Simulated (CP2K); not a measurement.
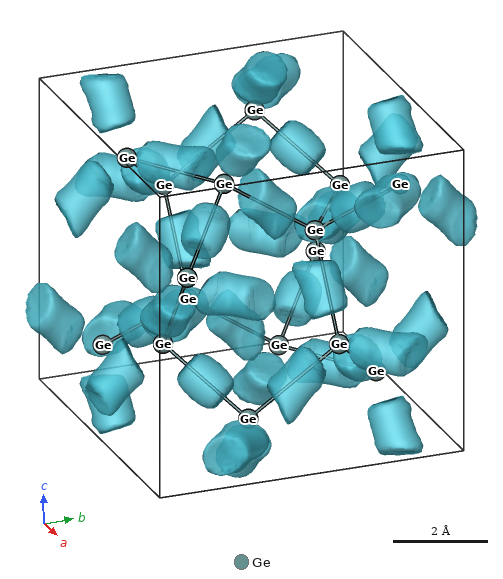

The picture shows: Ge. Isosurface of the electron localisation function at 0.8 (cyan), seen at an oblique angle. Core shells and regions of very low density are left out. Sticks mark near contacts.

Space group Ia-3; a cell that goes back to a database of computed crystals (as listed there, or changed since), not necessarily the ambient phase.

All numbers below come from Kohn-Sham DFT of a periodic cell, revPBE with D3(BJ), GTH-PBE with UZH-TZVP basis in CP2K.

Question: Describe the localisation domains.

Answer: The ELF exceeds this value in 32 regions between bonded Ge–Ge atoms (shared pairs), counted in one cell of 16 atoms. Any copies at cell faces, edges or corners count once. Profiles from the grid: Ge–Ge (2.43 Å): the ELF peaks at about 0.90 between the atoms: localised, covalent bonding. Ge–Ge (2.51 Å): the ELF peaks at about 0.85 between the atoms; a covalent bond.

Cost: a run of the revPBE+D3(BJ) single point behind this (8 atoms in its input) needed 39 s of wall time on one thread of Arm Neoverse V2. Command: `OMP_NUM_THREADS=1 cp2k.psmp -i ge_scf.inp -o ge_scf.out`. The host was shared with other jobs.
